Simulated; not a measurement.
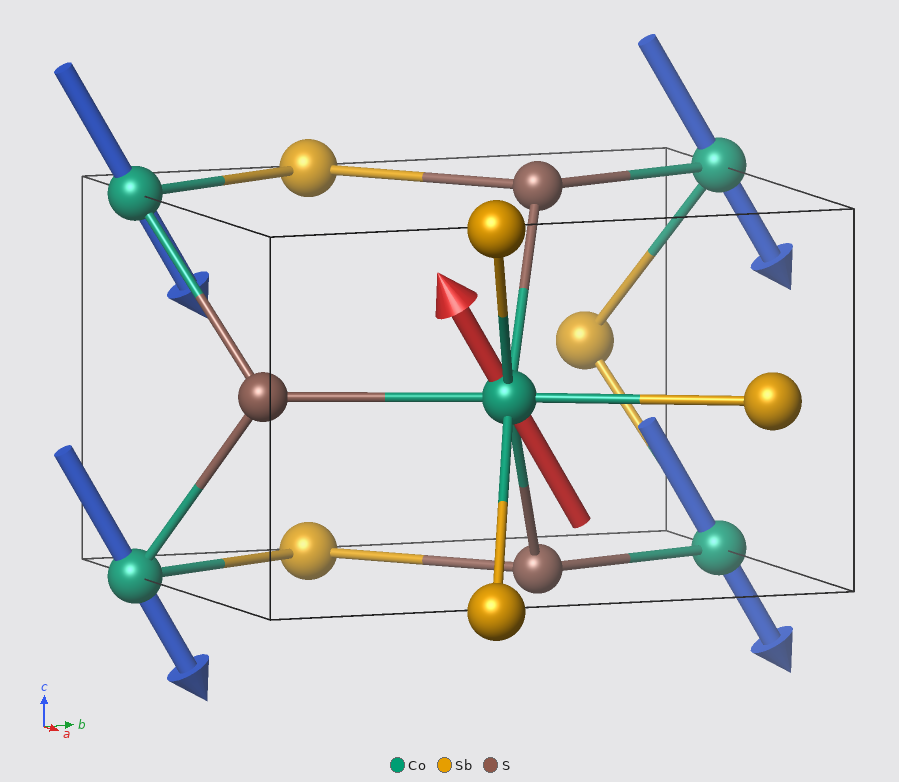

View slightly off an axis, drawn as a ball-and-stick model. The box is the simulation cell; atoms on or close to its faces, edges and corners are drawn wherever they repeat. Arrows are the site magnetic moments above 0.25 μB (those induced on non-metal atoms are left out); longer means larger, in their computed directions (spin part only); red points roughly along the largest moment (counted as +), blue roughly against it and purple across it. The run used spinors without spin-orbit coupling, so the overall direction is arbitrary.

This is the state reached for CoSbS. Computational set-up: unnamed code, DFT, PAW plane waves, PBE+U, plane waves up to 420 eV, the zone sampled with 4×4×6 points, Fermi-Dirac smearing of 0.01 eV, U_eff = 6.65 eV on Co d, spinor wavefunctions.

What is the magnetic arrangement?

Antiferromagnetic (within this cell). Site moments: 1 Co +1.5 μB and 1 Co −1.5 μB. The net spin moment of the whole cell is 0.0 μB.

Provenance: a structure as deposited in the Crystallography Open Database, scaled to 104.1 % of the listed volume; not relaxed. A calculation with the program used it as input.

At this level of theory the cell isn't at rest (compressed, at 9 GPa and force components up to 0.9 eV/Å), so its distances can differ from those at equilibrium, the more so the softer the solid, and its magnetic state may change on relaxation.

Cost: the run behind this (6 atoms in its input) took 6.2 min of wall time on 2 threads (processor not recorded). The program was a development build.
